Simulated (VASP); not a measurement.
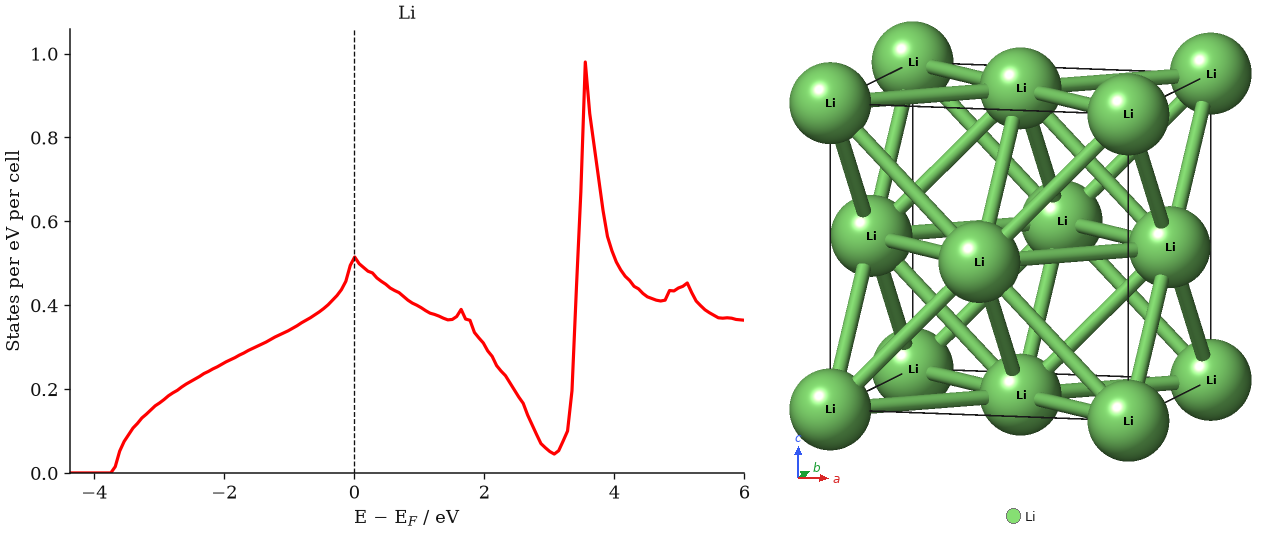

Density of states, beside the structure. Energies are counted from the Fermi level.

The material is fcc Li, space group Fm-3m (No. 225), 1 atom in the primitive cell; cubic a = 4.177 Å.

VASP; PBE with D3(BJ) dispersion, VASP PAW PBE potentials, release 64 (Li_sv), no spin polarisation, no spin-orbit coupling, 18×18×18 k mesh in the self-consistent step, 520 eV cutoff, Gaussian smearing of 0.1 eV.

**Metal or insulator, and how many states lie at the Fermi level?**

It is a metal. The density of states at the Fermi level is about 0.48 per eV and cell (mean within 0.25 eV).

The density of states was taken on a 27×27×27 mesh with the tetrahedron method. This isn't the form of Li at room conditions, which is bcc. The cell was derived from a database entry in an earlier step, so it needn't be the measured one.

Run time: the VASP run behind this took 18 s on one MPI rank of Intel Xeon 6975P-C (Granite Rapids). Launch command: `mpirun -np 1 vasp_std > vasp.out`. The host was shared, so the time is rough.
